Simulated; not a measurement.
**TiSi2: a changed input and its effect**

System: TiSi2 (Fddd, 6 atoms in the cell).
Method of run 1: DFT, PBE, plane waves, PAW, no spin polarisation.

The structure derives from an entry of the Crystallography Open Database. Text and figures count atoms from 1; the logs count them from 0 in places.

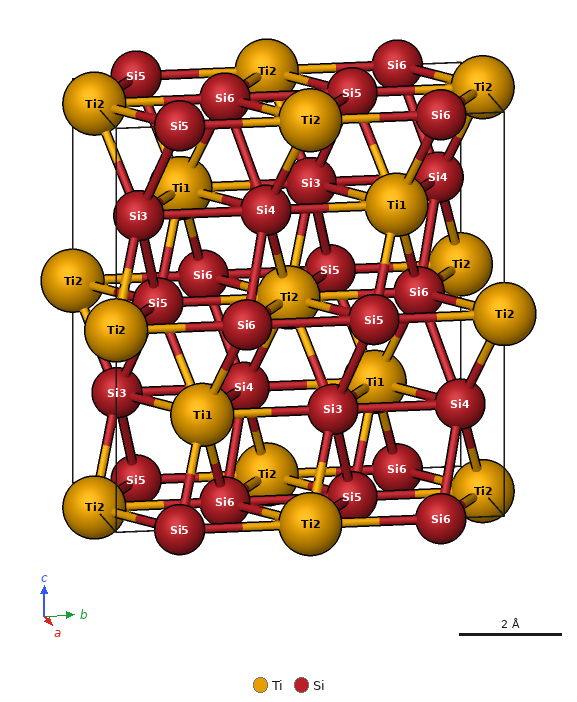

The structure as given in the input (ball-and-stick view of the cell 4 times as large as that of the calculation, set on its symmetry axes, seen slightly off an axis; atoms are numbered from 1 in the order of the input).

### Input, run 1
```yaml
crystal:
  lattice:
    - [0.0, 3.9028138372, 4.0866238362]
    - [2.2782522208, 0.0, 4.0866238362]
    - [2.2782522208, 3.9028138372, 0.0]
  atoms:
    - { symbol: Ti, position: [0.75, 0.75, 0.75] }
    - { symbol: Ti, position: [0.5, 0.5, 0.5] }
    - { symbol: Si, position: [0.0863502853, 0.4136497147, 0.0863502853] }
    - { symbol: Si, position: [0.4136497147, 0.0863502853, 0.4136497147] }
    - { symbol: Si, position: [0.1636497147, 0.8363502853, 0.1636497147] }
    - { symbol: Si, position: [0.8363502853, 0.1636497147, 0.8363502853] }
kpoints:
  mp_grid: { grid: [10, 10, 10] }
hamiltonian:
  xc: pbe
scf:
  occupations: { method: gaussian, width: 0.1 }
  n_extra_bands: 4
output:
  forces: true
  eigenvalues: true
  stress: true
relax:
  adjacent_minimum: "off"
  f_tol: 0.008
  max_steps: 50
  cell: { stress_tol: 0.08, p_target: 30.0 }
accuracy: high
```

Launched with:
```bash
dft run input.yaml --threads 1 --pin off --max-ram 2560MiB --backend cpu --events-out ev --progress --plain --runs-dir out
```

Hardware: 1 thread of Arm Neoverse V2, 24 GiB of memory available, shared host.

### Output, shortened to warnings, some set-up lines, iterations and results (run 1)
```
Basis set: ecut = 420 eV, 1435 PW (Γ), exchange–correlation on 90×72×72 points (8 copies of the dense FFT grid, shifted against one another)
Symmetry: 8 space group operations
k-points: 171 of 1000
Initial density: superposition of atomic densities (neutral atoms: chi_scale 0, normalization atom), corrected by the library's trained network
[...]
SCF iter   1: F=—  HF=-7544.889810 eV  |F-HF|=—  |Δ(HF+E_count)|=         —  Δρ=4.92e-3  dr2=2.60e-2  ethr=1.77e-3  ⟨swp⟩=6.3  Hψ=20918  notcnv=0
SCF iter   2: F=—  HF=-7544.885870 eV  |F-HF|=—  |Δ(HF+E_count)|=   3.94e-3  Δρ=2.52e-3  dr2=5.78e-3  ethr=6.51e-5  ⟨swp⟩=1.5  Hψ=5611  notcnv=0
SCF iter   3: F=—  HF=-7544.884862 eV  |F-HF|=—  |Δ(HF+E_count)|=   1.01e-3  Δρ=7.07e-4  dr2=5.03e-4  ethr=1.44e-5  ⟨swp⟩=2.2  Hψ=5681  notcnv=0
SCF iter   4: F=—  HF=-7544.884748 eV  |F-HF|=—  |Δ(HF+E_count)|=   1.13e-4  Δρ=1.17e-4  dr2=8.07e-6  ethr=1.26e-6  ⟨swp⟩=2.0  Hψ=6011  notcnv=0
SCF iter   5: F=—  HF=-7544.884749 eV  |F-HF|=—  |Δ(HF+E_count)|=   7.44e-7  Δρ=1.98e-5  dr2=1.86e-7  ethr=2.02e-8  ⟨swp⟩=2.0  Hψ=5784  notcnv=0
[... 23 lines ...]
SCF iter   5: F=-7544.939436 eV  HF=-7544.939436 eV  |F-HF|=3.64e-12  |Δ(HF+E_count)|=  4.55e-12  Δρ=2.45e-8  dr2=5.10e-13  ethr=1.00e-12  ⟨swp⟩=1.0  Hψ=4104  notcnv=0
SCF iter   6: F=-7544.939436 eV  HF=-7544.939436 eV  |F-HF|=0.00e0  |Δ(HF+E_count)|=  2.73e-12  Δρ=5.52e-9  dr2=1.15e-14  ethr=1.00e-12  ⟨swp⟩=1.0  Hψ=4104  notcnv=0
SCF iter   7: F=-7544.939436 eV  HF=-7544.939436 eV  |F-HF|=1.82e-12  |Δ(HF+E_count)|=  1.82e-12  Δρ=6.19e-10  dr2=1.22e-16  ethr=1.00e-12  ⟨swp⟩=1.1  Hψ=9056  notcnv=0
SCF 4 converged in 7 iterations: F = -7544.939436 eV  dr2 = 1.22e-16
relax step   4: F+E_penalty+E_count = -7544.93943615 eV  Δ(F+E_penalty+E_count) = -6.080e-5 eV  max|allowed force component| = 3.968e-3 eV/Å  Δτ_max = 0.0000 Å  P = +29.973 …
basis re-selected at this cell: Δ(F+E_penalty+E_count) = -6.080e-5 eV, ΔP = +0.000 GPa vs the last step (what re-selecting the basis moved, of the pressure what is left beyond the Pulay correction that the steps carried, after the strain that the cell walked since its last selection, with what the …
SCF converged after 7 iterations
Free energy (F): -7544.939436 eV
Harris-Foulkes:  -7544.939436 eV  (|F-HF|=1.82e-12)
Internal energy: -7544.929443 eV  (E = F + TS)
E sigma→0 (E₀):  -7544.934440 eV
Entropy (-TS):   -0.009993 eV (-1.665 meV/atom)
Fermi energy:    14.793497 eV
--- Per-component energies (eV) ---
  E_band       = -126.821495
  E_kinetic    = 742.928952
  E_local      = -1872.771641  (includes V_loc(G=0)·N_el)
  E_nonlocal   = 120.542966
  E_hartree    = 845.324054
  E_xc         = -431.974503
  E_vxc        = -452.785929  (∫ρ·V_xc dr)
  E_paw        = -4148.811339  (= ΣΔE_a)
  E_vpaw       = -355.384221  (= ΣTr[D̂ρ^β])
  E_aug_tail   = 0.000271  (compensation charges beyond the density's cutoff)
  E_ewald      = -2800.168202
  E_smearing   = -0.009993  (= −TS)
  E_closure    = -0.000000  (closes the sum)
  Σ components = -7544.939436   (vs F -7544.939436, Δ=0.00e0)
--- Forces (eV/Å), atoms counted from 1 ---
  atom   1  Ti     0.00000000     0.00000000     0.00000000
  atom   2  Ti     0.00000000     0.00000000     0.00000000
  atom   3  Si     0.00000000    -0.00396842     0.00000000
  atom   4  Si     0.00000000     0.00396842     0.00000000
  atom   5  Si     0.00000000     0.00396842     0.00000000
  atom   6  Si     0.00000000    -0.00396842     0.00000000
  max |Σ_I F_I| component: 0.00e0 eV/Å
--- Stress (GPa, compression-positive) ---
       30.040673       0.000000       0.000000
        0.000000      29.934872       0.000000
        0.000000       0.000000      29.943254
  P = ⅓ Tr σ = 29.9729 GPa (299.729 kbar)
--- Relaxed structure (3 steps of the walk, 3 accepted, 1 SCFs on fresh bases) ---
  F+E_penalty+E_count = -7544.93943615 eV   max|allowed force component| = 3.968e-3 eV/Å   (the final SCF, on the basis selected at the relaxed cell)
  cell:  # Å, volume = 72.9400 Å³
    - [0.0, 3.894334962953548, 4.107714149756472]
    - [2.2798289512139993, 0.0, 4.107714149756472]
    - [2.2798289512139993, 3.894334962953548, 0.0]
  atoms:
[...]
```

The input of run 2 differs as follows (lines with − go, lines with + come):
```diff
+basis:
+  ecutwfc: 420
-  n_extra_bands: 4
-accuracy: high
```

Predict how the results change.

The energy doesn't change within 0.01 meV per atom. The number of SCF iterations is the same.

### Output, shortened to warnings, some set-up lines, iterations and results (run 2)
```
Basis set: ecut = 420 eV, 1435 PW (Γ), exchange–correlation on 80×64×64 points (8 copies of the dense FFT grid, shifted against one another)
Symmetry: 8 space group operations
k-points: 171 of 1000
Initial density: superposition of atomic densities (neutral atoms: chi_scale 0, normalization atom), corrected by the library's trained network
[...]
SCF iter   1: F=—  HF=-7544.889748 eV  |F-HF|=—  |Δ(HF+E_count)|=         —  Δρ=4.95e-3  dr2=2.65e-2  ethr=1.77e-3  ⟨swp⟩=6.2  Hψ=22489  notcnv=0  defer=3
SCF iter   2: F=—  HF=-7544.885980 eV  |F-HF|=—  |Δ(HF+E_count)|=   3.77e-3  Δρ=2.57e-3  dr2=6.42e-3  ethr=6.64e-5  ⟨swp⟩=1.0  Hψ=5820  notcnv=0  defer=3
SCF iter   3: F=—  HF=-7544.884826 eV  |F-HF|=—  |Δ(HF+E_count)|=   1.15e-3  Δρ=5.53e-4  dr2=3.11e-4  ethr=1.61e-5  ⟨swp⟩=2.1  Hψ=5725  notcnv=0  defer=3
SCF iter   4: F=—  HF=-7544.884754 eV  |F-HF|=—  |Δ(HF+E_count)|=   7.27e-5  Δρ=9.66e-5  dr2=5.22e-6  ethr=7.77e-7  ⟨swp⟩=2.0  Hψ=6107  notcnv=0  defer=3
SCF iter   5: F=—  HF=-7544.884749 eV  |F-HF|=—  |Δ(HF+E_count)|=   4.37e-6  Δρ=1.58e-5  dr2=1.11e-7  ethr=1.31e-8  ⟨swp⟩=2.1  Hψ=5830  notcnv=0  defer=3
[... 23 lines ...]
SCF iter   5: F=-7544.939437 eV  HF=-7544.939437 eV  |F-HF|=0.00e0  |Δ(HF+E_count)|=  2.73e-12  Δρ=8.71e-9  dr2=8.83e-14  ethr=1.00e-12  ⟨swp⟩=1.0  Hψ=4446  notcnv=0
SCF iter   6: F=-7544.939437 eV  HF=-7544.939437 eV  |F-HF|=9.09e-13  |Δ(HF+E_count)|=  1.82e-12  Δρ=2.62e-9  dr2=2.95e-15  ethr=1.00e-12  ⟨swp⟩=1.0  Hψ=4446  notcnv=0
SCF iter   7: F=-7544.939437 eV  HF=-7544.939437 eV  |F-HF|=9.09e-13  |Δ(HF+E_count)|=  9.09e-13  Δρ=4.98e-10  dr2=9.67e-17  ethr=1.00e-12  ⟨swp⟩=1.0  Hψ=9691  notcnv=0
SCF 4 converged in 7 iterations: F = -7544.939437 eV  dr2 = 9.67e-17
relax step   4: F+E_penalty+E_count = -7544.93943689 eV  Δ(F+E_penalty+E_count) = -6.080e-5 eV  max|allowed force component| = 3.963e-3 eV/Å  Δτ_max = 0.0000 Å  P = +29.973 …
basis re-selected at this cell: Δ(F+E_penalty+E_count) = -6.080e-5 eV, ΔP = +0.000 GPa vs the last step (what re-selecting the basis moved, of the pressure what is left beyond the Pulay correction that the steps carried, after the strain that the cell walked since its last selection, with what the …
SCF converged after 7 iterations
Free energy (F): -7544.939437 eV
Harris-Foulkes:  -7544.939437 eV  (|F-HF|=9.09e-13)
Internal energy: -7544.929444 eV  (E = F + TS)
E sigma→0 (E₀):  -7544.934440 eV
Entropy (-TS):   -0.009993 eV (-1.665 meV/atom)
Fermi energy:    14.793496 eV
--- Per-component energies (eV) ---
  E_band       = -126.821528
  E_kinetic    = 742.928945
  E_local      = -1872.771785  (includes V_loc(G=0)·N_el)
  E_nonlocal   = 120.542965
  E_hartree    = 845.324112
  E_xc         = -431.974500
  E_vxc        = -452.785926  (∫ρ·V_xc dr)
  E_paw        = -4148.811339  (= ΣΔE_a)
  E_vpaw       = -355.384222  (= ΣTr[D̂ρ^β])
  E_aug_tail   = 0.000271  (compensation charges beyond the density's cutoff)
  E_ewald      = -2800.168112
  E_smearing   = -0.009993  (= −TS)
  E_closure    = -0.000000  (closes the sum)
  Σ components = -7544.939437   (vs F -7544.939437, Δ=0.00e0)
--- Forces (eV/Å), atoms counted from 1 ---
  atom   1  Ti    -0.00000000     0.00000000    -0.00000000
  atom   2  Ti     0.00000000    -0.00000000     0.00000000
  atom   3  Si     0.00000000    -0.00396271    -0.00000000
  atom   4  Si    -0.00000000     0.00396271    -0.00000000
  atom   5  Si    -0.00000000     0.00396271     0.00000000
  atom   6  Si     0.00000000    -0.00396271     0.00000000
  max |Σ_I F_I| component: 1.39e-17 eV/Å
--- Stress (GPa, compression-positive) ---
       30.040683       0.000000      -0.000000
        0.000000      29.934809       0.000000
       -0.000000       0.000000      29.943270
  P = ⅓ Tr σ = 29.9729 GPa (299.729 kbar)
--- Relaxed structure (3 steps of the walk, 3 accepted, 1 SCFs on fresh bases) ---
  F+E_penalty+E_count = -7544.93943689 eV   max|allowed force component| = 3.963e-3 eV/Å   (the final SCF, on the basis selected at the relaxed cell)
  cell:  # Å, volume = 72.9400 Å³
    - [0.0, 3.8943354666225733, 4.107713974401866]
    - [2.2798288769102237, 0.0, 4.107713974401866]
    - [2.2798288769102237, 3.8943354666225733, 0.0]
  atoms:
[...]
```

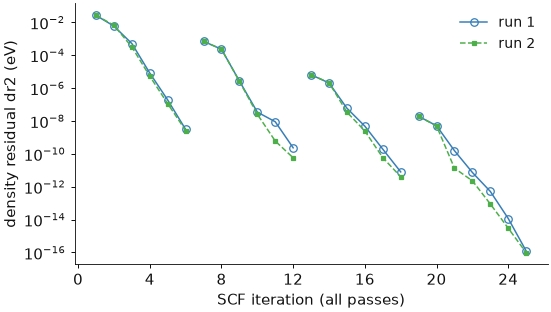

Convergence of the two runs: density residual dr2 against the SCF iteration. A break in a curve parts two SCF passes. Run 1 takes 25 iterations in all, and run 2 takes 25.

### The two runs side by side

```tsv
quantity	run 1	run 2
outcome	converged	converged
free energy per atom (eV)	−1257.4899	−1257.4899
energy per atom, smearing taken to zero (eV)	−1257.4891	−1257.4891
gap on the mesh (eV)	0.00	0.00
pressure (GPa)	29.97	29.97
largest force (eV/Å)	0.004	0.004
SCF iterations	25	25
irreducible k-points	171	171
wall time (shared host)	65 s	67 s
```

For both runs: The cell was relaxed to the target pressure of the input; what is minimised is then the enthalpy E + pV.
